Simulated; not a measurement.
## Band-structure calculation of Ag

- system: Ag (P6₃/mmc, 4 atoms in the cell)
- method: DFT, PBE, all-electron LAPW, scalar-relativistic, no spin polarisation

The structure derives from an entry of the Crystallography Open Database. It belongs to a series of runs on one base structure; here: equal xx and yy strain of +2 %. Figures and captions count atoms from 1; the log counts them from 0 in places.

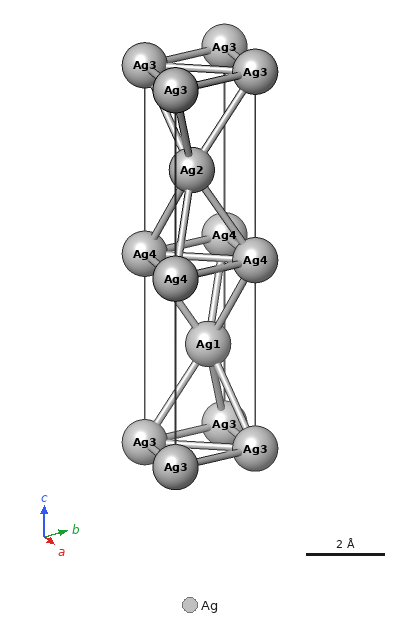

*The structure (ball-and-stick view of the cell of the calculation, seen slightly off an axis; atoms are numbered from 1 in the order of the input).*

### Key numbers

- outcome: converged
- space group (tolerance 0.01 Å): P6₃/mmc (194)
- electrons in bands (core shells apart): 76
- free energy: −578625.1396 eV
- Fermi energy: 16.580 eV
- pressure: −3.66 GPa
- electronic character: metal
- largest force (length of the vector): under 0.001 eV/Å
- hardware: 1 thread of Arm Neoverse V1, 24 GiB of memory available, shared host
- wall time: 88 s
- peak memory: 0.68 GiB

### The input
```yaml
crystal:
  lattice:
    - [2.9439228868, 0.0, 0.0]
    - [-1.4719614434, 2.5495120068, 0.0]
    - [0.0, 0.0, 10.0]
  atoms:
    - { symbol: Ag, position: [0.3333333333, 0.6666666667, 0.25] }
    - { symbol: Ag, position: [0.6666666667, 0.3333333333, 0.75] }
    - { symbol: Ag, position: [0.0, 0.0, 0.0] }
    - { symbol: Ag, position: [0.0, 0.0, 0.5] }
kpoints:
  mp_grid: { grid: [14, 14, 4] }
  band_path:
    path:
      - [0.0, 0.0, 0.0]
      - [0.5, 0.0, 0.0]
      - [0.3333333333, 0.3333333333, 0.0]
      - [0.0, 0.0, 0.0]
      - [0.0, 0.0, 0.5]
      - [0.5, 0.0, 0.5]
      - [0.3333333333, 0.3333333333, 0.5]
      - [0.0, 0.0, 0.5]
      - [0.5, 0.0, 0.5]
    npoints: 5
scf:
  occupations: { method: fermi_dirac, width: 0.08 }
hamiltonian:
  xc: pbe
  pseudopotentials: { kind: all_electron, lapw: { basis_error: 0.0005 } }
output:
  forces: true
  stress: true
  eigenvalues: true
```

Launched with:
```bash
dft run input.yaml --threads 1 --pin off --max-ram 4096MiB --backend cpu --events-out ev --progress --plain --runs-dir out
```

### Output
```
LAPW: plane waves up to 8.058 Å⁻¹, error target 5.0e-4 eV per atom; small_component_spin mean_spin; Ag in spheres of 1.472 Å, 19 of its electrons in bands, Dirac shells [] (how accurate: hamiltonian.pseudopotentials.lapw.basis_error, Limitations)
Engine: dft, aarch64-unknown-linux-gnu
Pseudopotentials: kind: all_electron
Pseudopotential: Ag, LAPW, valence charge 19, lapw/all_electron/scalar/gaussian/Ag, Koelling and Harmon's equation, gaussian nucleus
Functional definition: PBE
  parameter kappa = 0.804
  parameter beta = 0.06672455060314922
  exchange = pbe_x(kappa = kappa, mu = beta*pi^2/3)
  correlation = pbe_c(beta = beta)
Crystal: 4 atoms, lattice volume = 75.056 Å³
Basis set: ecut = 247.36933334708777 eV, 673 PW (Γ), exchange–correlation at level 2
Bands: 46, of which v1, the nominal top of the filled ones, is band 38 counted from 1 (37 counted from 0)
Symmetry: 24 space group operations
Space group: P63/mmc (ITA 194), of the structure as read, at distance tolerance 4.2e-5 Å
k-points: 72 of 784
Non-local potential: Ag, projectors of the file, none
Initial density: superposition of atomic densities (chi_scale 0.1, normalization cell)
Initial wavefunctions: plane waves of lowest kinetic energy (no species holds an atomic orbital)
Functional: x = pbe(κ = 0.804, μ = 0.2195149727645171), c = pbe(β = 0.06672455060314922)
iter 1 solved again at ethr=2.06e-4 eV; its pass at ethr=1.00e-1 eV (dr2=1.57e-1 eV) is discarded
SCF iter   1: F=—  HF=-578625.978712 eV  |F-HF|=—  |Δ(HF+E_count)|=         —  Δρ=1.80e-2  dr2=1.58e-1  ethr=2.06e-4  ⟨swp⟩=3.0  Hψ=22697  notcnv=0
preconditioner: auto → Kerker (q_TF=auto, 2.734 Å⁻¹)  [metal: Δε(μ)=0.023 eV  Ē_g=10.148 eV  σ=0.080 eV  W_gap=0.07  n_scr=26 (ndim 8)  ℏωp=28.4 eV  f_vac=0.000  D(μ)=1.53/eV (n_scr^D=6)]
iter 2 solved again at ethr=9.24e-6 eV; its pass at ethr=2.06e-4 eV (dr2=7.03e-3 eV) is discarded
SCF iter   2: F=—  HF=-578625.327270 eV  |F-HF|=—  |Δ(HF+E_count)|=   6.51e-1  Δρ=3.00e-3  dr2=7.03e-3  ethr=9.24e-6  ⟨swp⟩=2.0  Hψ=18381  notcnv=0
SCF iter   3: F=—  HF=-578625.143661 eV  |F-HF|=—  |Δ(HF+E_count)|=   1.84e-1  Δρ=5.25e-3  dr2=1.81e-2  ethr=9.24e-6  ⟨swp⟩=3.0  Hψ=11288  notcnv=0
SCF iter   4: F=—  HF=-578625.138466 eV  |F-HF|=—  |Δ(HF+E_count)|=   5.19e-3  Δρ=2.25e-3  dr2=4.31e-3  ethr=9.24e-6  ⟨swp⟩=2.0  Hψ=9664  notcnv=0
SCF iter   5: F=—  HF=-578625.139628 eV  |F-HF|=—  |Δ(HF+E_count)|=   1.16e-3  Δρ=5.41e-4  dr2=2.74e-4  ethr=5.67e-6  ⟨swp⟩=2.0  Hψ=9664  notcnv=0
SCF iter   6: F=—  HF=-578625.139827 eV  |F-HF|=—  |Δ(HF+E_count)|=   1.99e-4  Δρ=2.30e-4  dr2=8.89e-5  ethr=3.61e-7  ⟨swp⟩=2.3  Hψ=9694  notcnv=0
SCF iter   7: F=—  HF=-578625.139644 eV  |F-HF|=—  |Δ(HF+E_count)|=   1.82e-4  Δρ=8.43e-5  dr2=3.89e-6  ethr=1.17e-7  ⟨swp⟩=2.1  Hψ=9673  notcnv=0
SCF iter   8: F=—  HF=-578625.139647 eV  |F-HF|=—  |Δ(HF+E_count)|=   2.53e-6  Δρ=1.78e-5  dr2=2.59e-7  ethr=5.12e-9  ⟨swp⟩=2.5  Hψ=9722  notcnv=0
SCF iter   9: F=-578625.139647 eV  HF=-578625.139647 eV  |F-HF|=1.46e-8  |Δ(HF+E_count)|=   1.76e-8  Δρ=4.14e-6  dr2=1.41e-8  ethr=3.41e-10  ⟨swp⟩=2.5  Hψ=9717  notcnv=0
SCF 1 converged in 9 iterations: F = -578625.139647 eV  dr2 = 1.41e-8
NSCF: frozen V_eff on 41 k-points
SCF converged after 9 iterations
Free energy (F): -578625.139647 eV
Harris-Foulkes:  -578625.139647 eV  (|F-HF|=1.46e-8)
Internal energy: -578625.112301 eV  (E = F + TS)
E sigma→0 (E₀):  -578625.125974 eV
Entropy (-TS):   -0.027346 eV (-6.836 meV/atom)
Fermi energy:    16.579803 eV
--- Per-component energies (eV) ---
  E_band       = -974.297771
  E_kinetic    = 604985.111352
  E_xc         = -16264.979974
  E_electrostatic = -1167345.243680  (all electrons and nuclei)
  E_smearing   = -0.027346  (= −TS)
  E_closure    = 0.000000  (closes the sum)
  E_atoms      = -578614.338189  (free atoms, spherical and without spin; not in F)
  Σ components = -578625.139647   (vs F -578625.139647, Δ=0.00e0)
  Basis errors (estimates in eV, not in F): energy 1.1e-4 per atom: plane waves 1.1e-4 (5.4e-5 summed), levels above the bands 5.4e-45, relativity 1.1e-8, radial functions 4.3e-6, core shells 2.8e-7; eigenvalues (radial functions only) 1.7e-6; not estimated: angular momenta, meshes, grids; target (lapw.basis_error) 5.0e-4; muffin-tin radii Ag 1.472 Å
--- Forces (eV/Å), atoms counted from 1 ---
  atom   1  Ag     0.00000000    -0.00000000     0.00000000
  atom   2  Ag    -0.00000000     0.00000000     0.00000000
  atom   3  Ag    -0.00000000    -0.00000000     0.00000000
  atom   4  Ag    -0.00000000     0.00000000     0.00000000
  max |Σ_I F_I| component: 1.16e-18 eV/Å
--- Stress (GPa, compression-positive) ---
       -2.733446      -0.000000       0.000000
       -0.000000      -2.733446       0.000000
        0.000000       0.000000      -5.499982
  P = ⅓ Tr σ = -3.6556 GPa (-36.556 kbar)
--- Band table (eV; the first three rows and the last of 72) ---
  k-point 0: bands = ["-75.1272", "-75.1242", "-75.1208", "-75.1178", "-38.6409", "-38.5939", "-38.5908", "-38.5555", "-38.5555", "-38.5503", "-38.5503", "-38.5468", "-38.5468", "-38.5435", "-38.5416", "-38.5416", "9.4970", "10.6757", "10.6778", "10.7368", "11.9974", "12.1507", "12.1507", "12.1725", "12.1725", "12.2944", "12.2944", "12.3300", "12.3300", "12.3429", "12.3467", "12.9171", "12.9171", "13.1878", "13.1878", "13.3131", "13.3131", "13.6216", "13.6216", "16.1957", "19.2191", "26.2304", "26.2376", "31.9963", "32.0609", "32.9466"]
  k-point 1: bands = ["-75.1268", "-75.1249", "-75.1201", "-75.1181", "-38.6372", "-38.6110", "-38.5736", "-38.5550", "-38.5550", "-38.5517", "-38.5517", "-38.5472", "-38.5455", "-38.5455", "-38.5421", "-38.5421", "9.6021", "10.3228", "10.7527", "10.8000", "11.9835", "12.0152", "12.1647", "12.1647", "12.1862", "12.1862", "12.2771", "12.2771", "12.3089", "12.3089", "12.9488", "12.9488", "13.1197", "13.1202", "13.1202", "13.3912", "13.3912", "13.5900", "13.5900", "15.4586", "20.1449", "24.0249", "28.4670", "31.9018", "32.0627", "32.4740"]
  k-point 2: bands = ["-75.1260", "-75.1260", "-75.1190", "-75.1190", "-38.6267", "-38.6267", "-38.5578", "-38.5578", "-38.5536", "-38.5536", "-38.5536", "-38.5536", "-38.5435", "-38.5435", "-38.5435", "-38.5435", "9.9013", "9.9013", "10.7887", "10.7887", "11.9620", "11.9620", "12.1937", "12.1937", "12.1937", "12.1937", "12.2696", "12.2696", "12.2696", "12.2696", "13.0258", "13.0258", "13.0258", "13.0258", "13.5043", "13.5043", "13.5043", "13.5043", "14.2277", "14.2277", "21.9458", "21.9458", "30.5373", "30.5373", "32.2065", "32.2065"]
  k-point 71: bands = ["-75.1146", "-75.1146", "-75.1111", "-75.1111", "-38.6352", "-38.6352", "-38.6271", "-38.6271", "-38.6176", "-38.6176", "-38.6075", "-38.6075", "-38.5748", "-38.5748", "-38.5691", "-38.5691", "11.3337", "11.3337", "11.5751", "11.5751", "11.7304", "11.7304", "11.9117", "11.9117", "12.2623", "12.2623", "12.2859", "12.2859", "12.7296", "12.7296", "13.0341", "13.0341", "13.5052", "13.5052", "13.6313", "13.6313", "19.4545", "19.4545", "19.7391", "19.7391", "21.3460", "21.3460", "22.6616", "22.6616", "23.4288", "23.4288"]
```

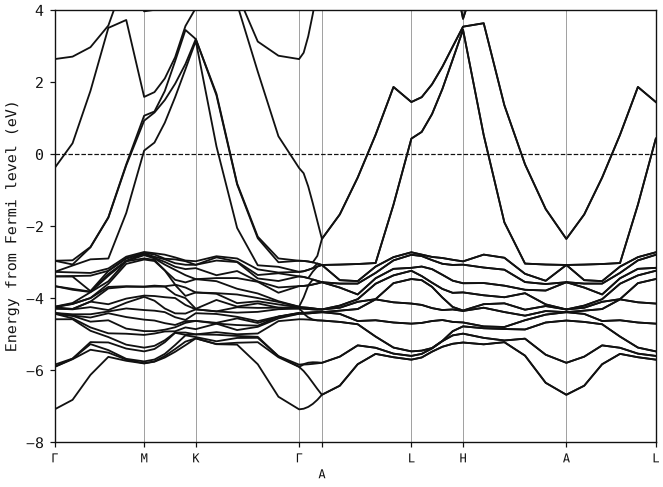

*Band structure along Γ–M–K–Γ–A–L–H–A–L, with energies from the Fermi level.*

Bands cross the Fermi level: a metal at this level of theory.
